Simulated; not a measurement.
# SiO₂: 9 runs along one coordinate

System: SiO₂ (P4₂/mnm, 6 atoms in the cell).
Method: DFT LDA, scalar-relativistic, plane waves, PAW, PAW set soft_1, no spin polarisation.

The 9 runs differ only in the geometry, by a strain of the cell at fixed fractional positions. Against run 5, the strain is εzz = η. The structure derives from a Materials Project entry.

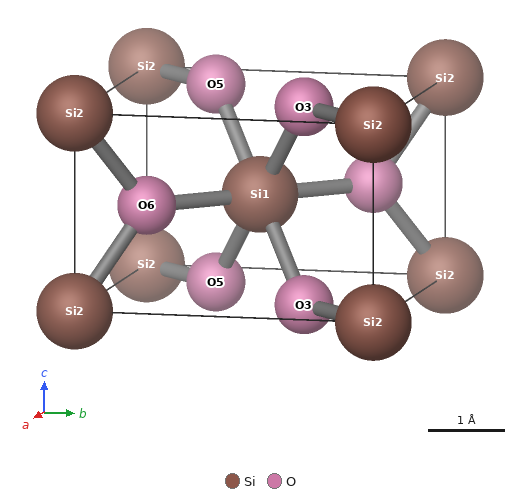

Figure 1. The structure of run 5 (ball-and-stick view of the cell of the calculation, seen slightly off an axis; atoms are numbered from 1 in the order of the input).

## Input of run 5
```yaml
crystal:
  lattice:
    - [4.0804, 0.0, 0.0]
    - [0.0, 4.0804, 0.0]
    - [0.0, 0.0, 2.6613102772]
  atoms:
    - { symbol: Si, position: [0.5, 0.5, 0.5] }
    - { symbol: Si, position: [0.0, 0.0, 0.0] }
    - { symbol: O, position: [0.6944252994, 0.6944252994, 0.0] }
    - { symbol: O, position: [0.1944252994, 0.8055747006, 0.5] }
    - { symbol: O, position: [0.3055747006, 0.3055747006, 0.0] }
    - { symbol: O, position: [0.8055747006, 0.1944252994, 0.5] }
basis:
  ecutwfc: 520.0
kpoints:
  mp_grid: { grid: [6, 6, 8] }
hamiltonian:
  xc: lda
  pseudopotentials: { kind: paw, paw: { folder: soft_1 } }
scf:
  occupations: { method: gaussian, width: 0.05 }
output:
  forces: true
  stress: true
  eigenvalues: true
```

Command:
```bash
dft run input.yaml --threads 2 --pin off --max-ram 4096MiB --backend cpu --events-out ev --progress --plain --runs-dir out
```

Run 4 differs from it as follows:
```diff
-    - [0.0, 0.0, 2.6613102772]
+    - [0.0, 0.0, 2.5974]
```

## Results, with one run withheld

```csv
run,strain parameter η (%),"free energy per atom, from the lowest run given (meV)",pressure (GPa),gap on the mesh (eV)
1,−11.9982,399.22,88.38,8.95
2,−9.6009,249.27,68.49,8.46
3,−4.7988,65.09,36.38,7.29
4,−2.4015,?,?,?
5,0.0000,0.00,12.41,6.33
6,2.4007,1.31,2.83,5.87
7,4.8018,20.61,−5.40,5.36
8,9.6001,101.76,−18.48,4.42
9,12.0012,158.88,−23.59,3.99
```

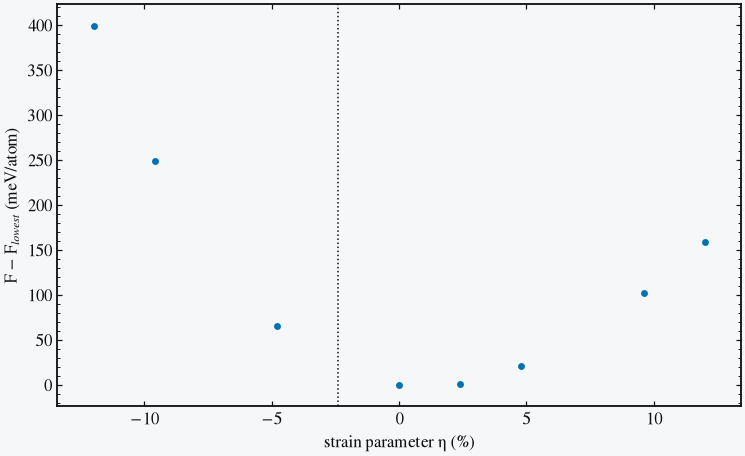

Figure 2. Free energy per atom of the runs given; the dotted line marks run 4.

Fit the runs given and predict run 4.

A cubic polynomial in the coordinate, fitted to the 8 runs given, misses them by at most 1.92 meV per atom. With x = η − 0.3007, it reads F = −2.2919 − 2.3947 x + 1.8988 x² − 0.044926 x³ (meV per atom). At run 4 it gives 18.93 meV per atom, and the run itself gives 20.01. The fit has its minimum at η = 0.9461 %. The gap on the mesh goes, without turning, from 8.95 eV in run 1 to 3.99 eV in run 9; run 4 has 6.78 eV. These are gaps of this functional on this mesh, which can miss the band edges; they aren't the measured gap.

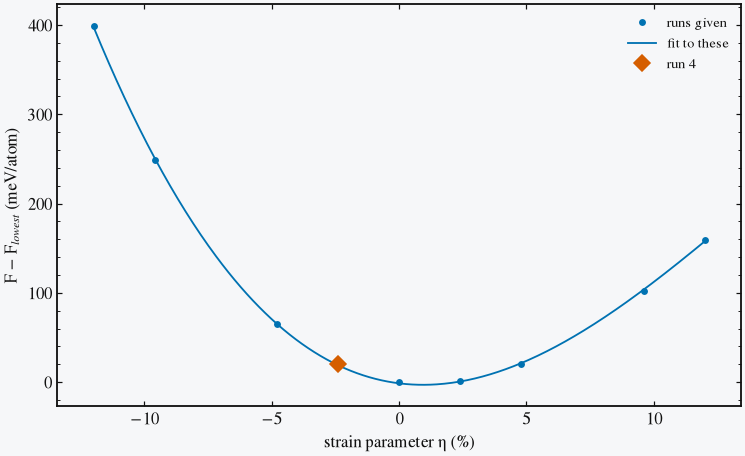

Figure 3. The fit and the withheld run.

## Output, shortened to warnings, some set-up lines, iterations and results (run 4)
```
Warning: [file] the record states the generating functional pbe (its physics header spells it `PBE`), which answers neither for hamiltonian.xc's functional nor for the lda family's — results may be inconsistent (PPs are generated against a specific XC)
Warning: [file] the record states the generating functional pbe (its physics header spells it `PBE`), which answers neither for hamiltonian.xc's functional nor for the lda family's — results may be inconsistent (PPs are generated against a specific XC)
Basis set: ecut = 520 eV, 1161 PW (Γ)
Symmetry: 16 space group operations
k-points: 50 of 288
Initial density: superposition of atomic densities (chi_scale 0.1, normalization cell, long waves kept (reshape's long-wave potential 0.00 eV rms))
[...]
SCF iter   1: F=—  HF=-3447.617134 eV  |F-HF|=—  |Δ(HF+E_count)|=         —  Δρ=1.54e-1  dr2=7.74e0  ethr=3.10e-3  ⟨swp⟩=6.1  Hψ=6060  notcnv=0
SCF iter   2: F=—  HF=-3445.427469 eV  |F-HF|=—  |Δ(HF+E_count)|=    2.19e0  Δρ=6.28e-2  dr2=6.08e-1  ethr=3.10e-3  ⟨swp⟩=3.2  Hψ=2809  notcnv=0  defer=86
SCF iter   3: F=—  HF=-3445.276210 eV  |F-HF|=—  |Δ(HF+E_count)|=   1.51e-1  Δρ=2.24e-2  dr2=7.74e-2  ethr=1.90e-3  ⟨swp⟩=2.1  Hψ=1924  notcnv=0  defer=87
SCF iter   4: F=—  HF=-3445.278834 eV  |F-HF|=—  |Δ(HF+E_count)|=   2.62e-3  Δρ=2.13e-3  dr2=6.80e-4  ethr=2.42e-4  ⟨swp⟩=2.0  Hψ=1378  notcnv=0  defer=87
SCF iter   5: F=—  HF=-3445.279058 eV  |F-HF|=—  |Δ(HF+E_count)|=   2.24e-4  Δρ=2.47e-4  dr2=9.83e-6  ethr=2.13e-6  ⟨swp⟩=2.7  Hψ=1855  notcnv=0  defer=37
SCF iter   6: F=—  HF=-3445.279065 eV  |F-HF|=—  |Δ(HF+E_count)|=   6.75e-6  Δρ=3.10e-5  dr2=1.45e-7  ethr=3.07e-8  ⟨swp⟩=2.0  Hψ=1742  notcnv=0  defer=37
SCF iter   7: F=-3445.279065 eV  HF=-3445.279065 eV  |F-HF|=5.21e-9  |Δ(HF+E_count)|=   5.54e-8  Δρ=6.17e-6  dr2=7.67e-9  ethr=3.13e-10  ⟨swp⟩=9.2  Hψ=5298  notcnv=0
SCF 1 converged in 7 iterations: F = -3445.279065 eV  dr2 = 7.67e-9
SCF converged after 7 iterations
Free energy (F): -3445.279065 eV
Harris-Foulkes:  -3445.279065 eV  (|F-HF|=5.21e-9)
Internal energy: -3445.279065 eV  (E = F + TS)
E sigma→0 (E₀):  -3445.279065 eV
Fermi energy:    14.865996 eV
--- Per-component energies (eV) ---
  E_band       = 84.411122
  E_kinetic    = 794.905288
  E_local      = -1156.449471  (includes V_loc(G=0)·N_el)
  E_nonlocal   = 264.089038
  E_hartree    = 421.808522
  E_xc         = -403.144395
  E_vxc        = -471.053514  (∫ρ·V_xc dr)
  E_paw        = -1584.078870  (= ΣΔE_a)
  E_vpaw       = -190.701178  (= ΣTr[D̂ρ^β])
  E_aug_tail   = 0.000970  (compensation charges beyond the density's cutoff)
  E_ewald      = -1782.966494
  E_core_change = 0.556347  (= ΣΔE_core)
  E_smearing   = -0.000000  (= −TS)
  E_closure    = -0.000000  (closes the sum)
  Σ components = -3445.279065   (vs F -3445.279065, Δ=0.00e0)
--- Forces (eV/Å), atoms counted from 1 ---
  atom   1  Si    -0.00000000     0.00000000     0.00000000
  atom   2  Si    -0.00000000     0.00000000     0.00000000
  atom   3  O      0.28872797     0.28872797     0.00000000
  atom   4  O      0.28872797    -0.28872797     0.00000000
  atom   5  O     -0.28872797    -0.28872797     0.00000000
  atom   6  O     -0.28872797     0.28872797     0.00000000
  max |Σ_I F_I| component: 1.67e-16 eV/Å
--- Stress (GPa, compression-positive) ---
       20.880313       0.000000       0.000000
        0.000000      20.880313       0.000000
        0.000000       0.000000      28.829594
  P = ⅓ Tr σ = 23.5301 GPa (235.301 kbar)
```

The program warns: the PAW datasets were made with another functional.

Time and hardware: 9 timed runs behind this (LDA single point; inputs of 6 atoms) needed 3.3 to 4.7 s of wall time each (median 3.9 s), on 2 threads of Arm Neoverse N1. The hosts were shared, and the program was a development build.
